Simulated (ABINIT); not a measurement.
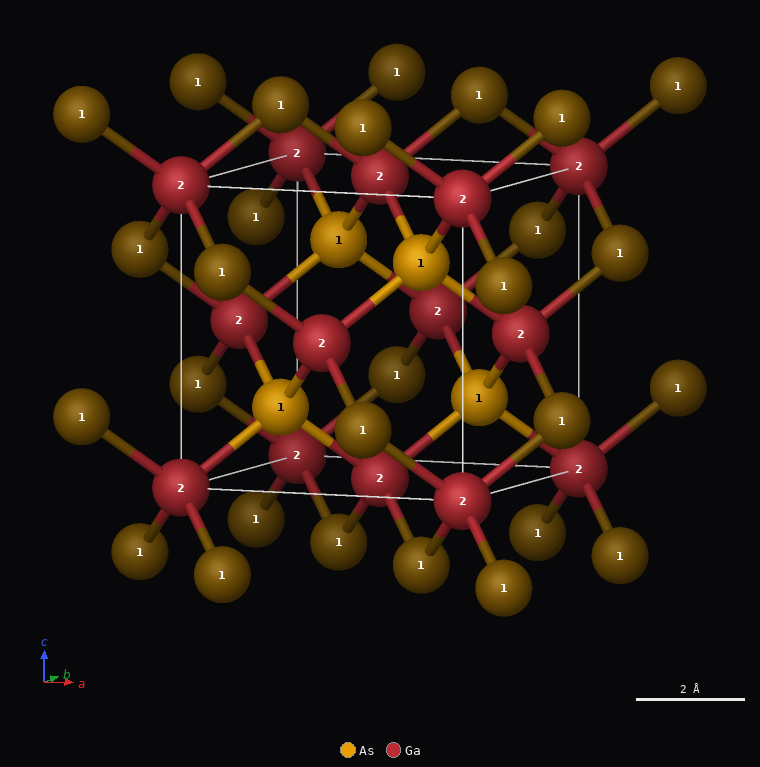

Figure 1. The structure (ball-and-stick view of the cell 4 times as large as that of the calculation, set on its symmetry axes, seen slightly off an axis; neighbours outside the cell are drawn fainter; atoms are numbered from 1 in the order of the input). An atom can appear more than once, as a periodic image. Near neighbours in the periodic cell (some may lie outside the picture): As has 4 Ga at 2.45 Å; Ga has 4 As at 2.45 Å.

Run report: GaAs, band-structure run

System: GaAs (F-43m, 2 atoms in the cell).
Method: Kohn-Sham DFT of a periodic cell, TB-mBJ, JTH PAW LDA v2.0 (ABINIT 10.8.3).

The structure derives from an entry of the Crystallography Open Database. The run did not end well.

## The input
```
ndtset 2

pp_dirpath "./"
pseudos "As.LDA_PW-JTH.xml, Ga.LDA_PW-JTH.xml"

acell 7.55468967 7.55468967 7.55468967
rprim
     0.0000000000     0.7071067812     0.7071067812
     0.7071067812     0.0000000000     0.7071067812
     0.7071067812     0.7071067812     0.0000000000
ntypat 2
znucl 33 31
natom 2
typat 1 2
xred
     0.7500000000     0.7500000000     0.7500000000
     0.0000000000     0.0000000000     0.0000000000

ecut 544.227725 eV
pawecutdg 40.0

ixc -208012
usekden 1
pawxcdev 0

occopt 3
tsmear 0.05 eV

nstep 100
diemix 0.3
optforces 0
optstress 0

iomode 3
prtwf 0
prteig 0
prtebands 0
prtden1 1
prtkden1 1
prtvha1 1
prtvclmb1 1
prtpot1 1

kptopt1 1
ngkpt1 8 8 8
nshiftk1 1
shiftk1 0.0 0.0 0.0
nband1 18
tolvrs1 1.0e-7

iscf2 -2
getden2 1
getkden2 1
nband2 24
nbdbuf2 4
tolwfr2 1.0e-11
kptopt2 -9
ndivsm2 8
prteig2 1
prtvol2 -3
kptbounds2
     0.0000000000     0.0000000000     0.0000000000
     0.5000000000     0.0000000000     0.5000000000
     0.5000000000     0.2500000000     0.7500000000
     0.3750000000     0.3750000000     0.7500000000
     0.0000000000     0.0000000000     0.0000000000
     0.5000000000     0.5000000000     0.5000000000
     0.6250000000     0.2500000000     0.6250000000
     0.5000000000     0.2500000000     0.7500000000
     0.5000000000     0.5000000000     0.5000000000
     0.3750000000     0.3750000000     0.7500000000
```

Launched with:
```bash
abinit run.abi > log 2>&1
```

## Output
```
.Version 10.8.3 of ABINIT
 DATASET    1 : space group F-4 3 m (#216); Bravais cF (face-center cubic)
================================================================================
 Values of the parameters that define the memory need for DATASET  1.
     intxc =       0    ionmov =       0      iscf =       7    lmnmax =      18
     lnmax =       6     mgfft =      32  mpssoang =       3    mqgrid =    3001
     natom =       2  nloc_mem =       2    nspden =       1   nspinor =       1
    nsppol =       1      nsym =      24    n1xccc =       1    ntypat =       2
    occopt =       3   xclevel =       2
       mpw =        1316          nfft =       32768          nkpt =          29
 PAW method is used; the additional fine FFT grid is defined by:
   mgfftf=        45    nfftf =     91125
================================================================================
================================================================================

 DATASET    2 : space group F-4 3 m (#216); Bravais cF (face-center cubic)
================================================================================
 Values of the parameters that define the memory need for DATASET  2.
     intxc =       0    ionmov =       0      iscf =      -2    lmnmax =      18
     lnmax =       6     mgfft =      32  mpssoang =       3    mqgrid =    3001
     natom =       2  nloc_mem =       2    nspden =       1   nspinor =       1
    nsppol =       1      nsym =      24    n1xccc =       1    ntypat =       2
    occopt =       3   xclevel =       2
       mpw =        1324          nfft =       32768          nkpt =         139
 PAW method is used; the additional fine FFT grid is defined by:
   mgfftf=        45    nfftf =     91125
================================================================================
================================================================================

--------------------------------------------------------------------------------
------------- Echo of variables that govern the present computation ------------
--------------------------------------------------------------------------------
 -outvars: echo values of preprocessed input variables --------
            acell      7.5546896700E+00  7.5546896700E+00  7.5546896700E+00 Bohr
              amu      7.49215900E+01  6.97230000E+01
           diemix      3.00000000E-01
             ecut      2.00000000E+01 Hartree
           getden1          0
           getden2          1
          getkden1          0
          getkden2          1
             iscf1          7
             iscf2         -2
              ixc     -208012
           jdtset        1    2
           kptopt1          1
           kptopt2         -9
         kptrlatt        8    0    0      0    8    0      0    0    8
          kptrlen1     6.04375174E+01
          kptrlen2     3.00000000E+01
            natom           2
            nband1         18
            nband2         24
           nbdbuf1          0
           nbdbuf2          4
           ndtset           2
           ndivsm1          0
           ndivsm2          8
            ngfft          32      32      32
          ngfftdg          45      45      45
             nkpt1         29
             nkpt2        139
            nstep         100
             nsym          24
           ntypat           2
           occopt           3
        optforces           0
        optstress           0
        pawecutdg      4.00000000E+01 Hartree
         pawxcdev           0
        prtebands           0
           prteig1          0
           prteig2          1
          prtkden           1
           prtpot1          1
           prtpot2          0
         prtvclmb1          1
         prtvclmb2          0
           prtvha1          1
           prtvha2          0
           prtvol1          0
           prtvol2         -3
            prtwf           0
            rprim      0.0000000000E+00  7.0710678120E-01  7.0710678120E-01
                       7.0710678120E-01  0.0000000000E+00  7.0710678120E-01
                       7.0710678120E-01  7.0710678120E-01  0.0000000000E+00
           shiftk1     0.00000000E+00  0.00000000E+00  0.00000000E+00
           shiftk2     5.00000000E-01  5.00000000E-01  5.00000000E-01
          spgroup         216
           tolvrs1     1.00000000E-07
           tolvrs2     0.00000000E+00
           tolwfr1     0.00000000E+00
           tolwfr2     1.00000000E-11
           tsmear      1.83746611E-03 Hartree
            typat      1  2
          usekden           1
           useylm           1
           xangst      4.2402749972E+00  4.2402749972E+00  4.2402749972E+00
                       0.0000000000E+00  0.0000000000E+00  0.0000000000E+00
            xcart      8.0129584433E+00  8.0129584433E+00  8.0129584433E+00
                       0.0000000000E+00  0.0000000000E+00  0.0000000000E+00
             xred      7.5000000000E-01  7.5000000000E-01  7.5000000000E-01
                       0.0000000000E+00  0.0000000000E+00  0.0000000000E+00
            znucl       33.00000   31.00000

================================================================================

 chkinp: Checking input parameters for consistency, jdtset=   1.

 chkinp: Checking input parameters for consistency, jdtset=   2.

================================================================================
== DATASET  1 ==================================================================

--- !DatasetInfo
iteration_state: {dtset: 1, }
dimensions: {natom: 2, nkpt: 29, mband: 18, nsppol: 1, nspinor: 1, nspden: 1, mpw: 1316, }
cutoff_energies: {ecut:  20.0, pawecutdg:  40.0, }
electrons: {nelect:   2.80000000E+01, charge:   0.00000000E+00, occopt:   3.00000000E+00, tsmear:   1.83746611E-03, }
meta: {optdriver: 0, ionmov: 0, optcell: 0, iscf: 7, paral_kgb: 0, }
...

 Real(R)+Recip(G) space primitive vectors, cartesian coordinates (Bohr,Bohr^-1):
 R(1)=  0.0000000  5.3419723  5.3419723  G(1)= -0.0935984  0.0935984  0.0935984
 R(2)=  5.3419723  0.0000000  5.3419723  G(2)=  0.0935984 -0.0935984  0.0935984
 R(3)=  5.3419723  5.3419723  0.0000000  G(3)=  0.0935984  0.0935984 -0.0935984
 Unit cell volume ucvol=  3.0488418E+02 bohr^3
 Angles (23,13,12)=  6.00000000E+01  6.00000000E+01  6.00000000E+01 degrees

 Coarse grid specifications (used for wave-functions):

 getcut: wavevector=  0.0000  0.0000  0.0000  ngfft=  32  32  32
         ecut(hartree)=     20.000   => boxcut(ratio)=   2.10404

 Fine grid specifications (used for densities):

 getcut: wavevector=  0.0000  0.0000  0.0000  ngfft=  45  45  45
         ecut(hartree)=     40.000   => boxcut(ratio)=   2.04570

--- Pseudopotential description ------------------------------------------------
- pspini: atom type   1  psp file is ./As.LDA_PW-JTH.xml
 Pseudopotential format is: paw10
 basis_size (lnmax)=  6 (lmn_size= 18), orbitals=   0   0   1   1   2   2
 Spheres core radius: rc_sph= 2.10391912
 Shapefunction is BESSEL type: shapef(r,l)=aa(1,l)*jl(q(1,l)*r)+aa(2,l)*jl(q(2,l)*r)
 Radius for shape functions =  1.70360438
 Compensation charge density is not taken into account in XC energy/potential

- pspini: atom type   2  psp file is ./Ga.LDA_PW-JTH.xml
 Pseudopotential format is: paw10
 basis_size (lnmax)=  6 (lmn_size= 18), orbitals=   0   0   1   1   2   2
 Spheres core radius: rc_sph= 2.10359248
 Shapefunction is BESSEL type: shapef(r,l)=aa(1,l)*jl(q(1,l)*r)+aa(2,l)*jl(q(2,l)*r)
 Radius for shape functions =  1.80829011
 Compensation charge density is not taken into account in XC energy/potential

   1.24048493E+03                                ecore*ucvol(ha*bohr**3)
--------------------------------------------------------------------------------

================================================================================

--- !BeginCycle
iteration_state: {dtset: 1, }
solver: {iscf: 7, nstep: 100, nline: 4, wfoptalg: 10, }
tolerances: {tolvrs: 1.00E-07, }
...

     iter   Etot(hartree)      deltaE(h)  residm     vres2
 ETOT  1  -149.89072184033    -1.499E+02 4.942E+01 8.213E+02
 ETOT  2  -141.68126692364     8.209E+00 5.372E-01 6.085E+04
 ETOT  3  -144.03049572459    -2.349E+00 9.781E-02 4.796E+04
 ETOT  4  -152.67694884435    -8.646E+00 2.053E-01 2.883E+04
 ETOT  5  -160.06557954080    -7.389E+00 5.994E-01 2.832E+02
 ETOT  6  -158.25724961232     1.808E+00 5.331E+00 2.091E+03
 ETOT  7  -158.58034522056    -3.231E-01 7.189E-02 4.388E+03
 ETOT  8  -158.06621681000     5.141E-01 1.984E-02 4.994E+03
 ETOT  9  -157.83104399762     2.352E-01 3.243E-03 5.628E+03
 ETOT 10  -156.86175666637     9.693E-01 3.878E-02 9.421E+03
 ETOT 11  -157.06263605140    -2.009E-01 2.673E-03 8.759E+03

--- !BUG
message: |

     newocc:
      The calling routine gives nelect=   0.28000000D+02
      The lowest bound is  -0.14612985D+01, with nelect=  0.00000000D+00
      The highest bound is   0.10000000D+07, with nelect=  0.14628906D+02
...

  Action: contact ABINIT group (please attach the output of `abinit -b`)
```

## What the run reported

```json
{"quantity": "outcome", "value": "ended with an error"}
{"quantity": "space group (tolerance 0.01 Å)", "value": "F-43m (216)"}
{"quantity": "hardware", "value": "1 thread of AMD EPYC (Zen 3), 200 GiB of memory available, shared host"}
{"quantity": "wall time", "value": "2.5 min"}
{"quantity": "peak memory", "value": "0.12 GiB"}
```

The run ended with an error.
